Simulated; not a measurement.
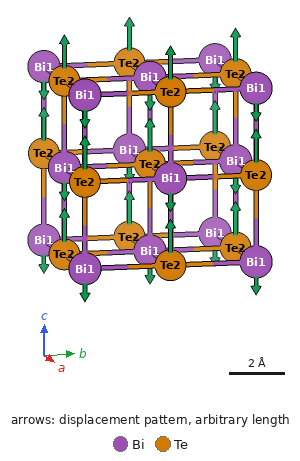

The lowest optical mode of crystalline BiTe, space group Fm-3m (No. 225), at the zone centre. Displacements are drawn as green arrows; their common scale and sign are arbitrary. Style: ball-and-stick. Shown: the conventional cell (4 times the calculation's cell), slightly off an axis. Lengths and directions refer to the drawn axes.

These are results of DFT PBEsol, scalar-relativistic, plane waves, PAW, not measurements. (plane-wave cutoff 420 eV; k-point mesh 12 × 12 × 12; occupations fermi dirac; smearing width 0.15 eV; no spin polarisation)

The frequencies depend somewhat on the k-mesh and the smearing.

**Is this crystal at a minimum with respect to the drawn distortion?**

Yes: this softest mode has a real frequency, and so have all others here. That speaks for this wave vector alone: the rest of the zone isn't judged here. This is the T₁u mode (triply degenerate; one member of the set is drawn) at 97 cm⁻¹, the only optical level, infrared-active by symmetry. The Te sublattice moves against the Bi sublattice, along c; it stretches short Bi–Te bonds (3.20 Å); the kinetic energy is shared as Te 62 %, Bi 38 %. In this calculation the crystal has no gap, so free carriers would screen its infrared response.

Cost: the PBEsol phonon run behind this took 17 min (wall time) on 2 threads of Intel Xeon Platinum 8259CL (Skylake/Cascade Lake), with a peak memory of 4.3 GiB. Launch command: `dft run input.yaml --threads 2 --pin off --max-ram 7168MiB --backend cpu --events-out ev --progress --plain --runs-dir out`. The host was shared, so the time is rough. The program was a development build.
